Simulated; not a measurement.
System: ZnO, space group P6_3mc (No. 186).

The given structure:
```
Zn O
1.0
     3.24931    0.00000    0.00000
    -1.62465    2.81398    0.00000
     0.00000    0.00000    5.20571
Zn O
2 2
Direct
  0.66667 0.33333 0.00000
  0.33333 0.66667 0.50000
  0.33333 0.66667 0.87901
  0.66667 0.33333 0.37901
```

Method: all-electron LAPW DFT, no spin polarisation; energies at scaled volumes of the given cell, shape and fractions fixed, counted from the fit's minimum, third-order Birch-Murnaghan fit. Level: PBEsol.

k mesh 9×9×5; occupations Fermi–Dirac; smearing width 0.05 eV; potentials all electron LAPW, scalar relativistic; program settings basis error eV/atom 0.002.

Describe the result: the energy and pressure against volume. The volume takes the values 11.19, 11.42, 11.66, 11.90, 12.14, 12.38, 12.61 Å³/atom.

A third-order Birch–Murnaghan fit gives V0 = 11.77 Å³/atom, B0 = 145 GPa and B′ = 4.5. The energy is 14.56 meV/atom at volume 11.19 Å³/atom and 24.03 meV/atom at 12.61 Å³/atom; the lowest computed point is at volume 11.66 Å³/atom (0.48 meV/atom). The pressure falls from 8.33 GPa at volume 11.19 Å³/atom to −8.59 GPa at 12.61 Å³/atom, and changes sign near 11.78 Å³/atom.

| volume (Å³/atom) | energy (meV/atom) | pressure (GPa) |
| --- | --- | --- |
| 11.19 | 14.56 | 8.33 |
| 11.42 | 4.94 | 4.68 |
| 11.66 | 0.48 | 1.41 |
| 11.90 | 0.61 | −1.52 |
| 12.14 | 4.86 | −4.14 |
| 12.38 | 12.79 | −6.49 |
| 12.61 | 24.03 | −8.59 |

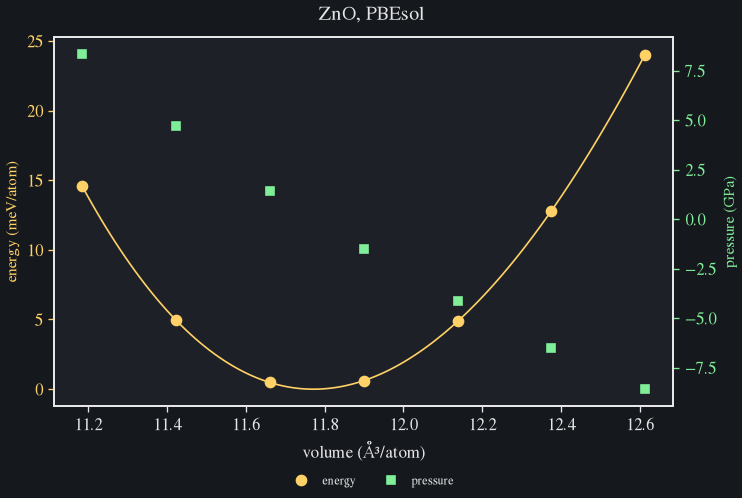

Keep in mind: the atomic fractions, and in a volume scan the shape, are frozen while scaling, which makes layered, chain and framework solids too stiff.

The PBEsol equation of state behind this (4 atoms in its input) took 95 s of wall time on 2 threads of Intel Xeon 6975P-C (Granite Rapids). The host was shared, so the time is rough. The program was a development build.
